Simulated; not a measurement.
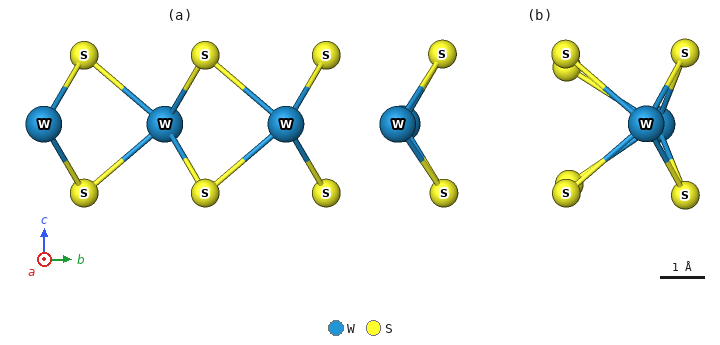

Left: perfect WS$_{2}$. Right: the same region with one point defect, after relaxing the atoms in a supercell of 15 sites. Style: ball-and-stick. Shown: the atoms within 4.3 Å of one point, in a slice 4.2 Å thick across the line of sight, along the a axis.

Level of theory: DFT PBE, scalar-relativistic, plane waves, PAW. (plane-wave cutoff 420 eV; k-point mesh 1 × 1 × 1; occupations gaussian; smearing width 0.01 eV; collinear spin) The cell is small and the k-mesh coarse, so the numbers are rough. The axes drawn are those of the host's conventional cell.

### Which defect is it?

A tungsten atom is taken out (a vacancy).

The charge state of the cell is 0.

### How does the lattice respond?

Around the empty W site the host had 6 S at 2.42 Å; after relaxation the nearest atoms are 6 S at 2.32 to 2.47 Å. Of the host's atoms, a sulfur atom moves furthest from its site, by 0.29 Å. The cell's net moment is 2.00 μB.

Limits of the set-up: without a dispersion correction the spacing of layers or molecules that only dispersion holds together is unreliable.

Wall-clock times, where recorded: PBE single point (15 atoms), 1.3 s on 4 threads of Intel Xeon at 2.7 GHz; PBE relaxation (14 atoms), 4.9 s on 4 threads of Arm Neoverse V2. The times give a sense of scale, and aren't a controlled comparison. The machines were shared, so the times are rough. The program was a development build.
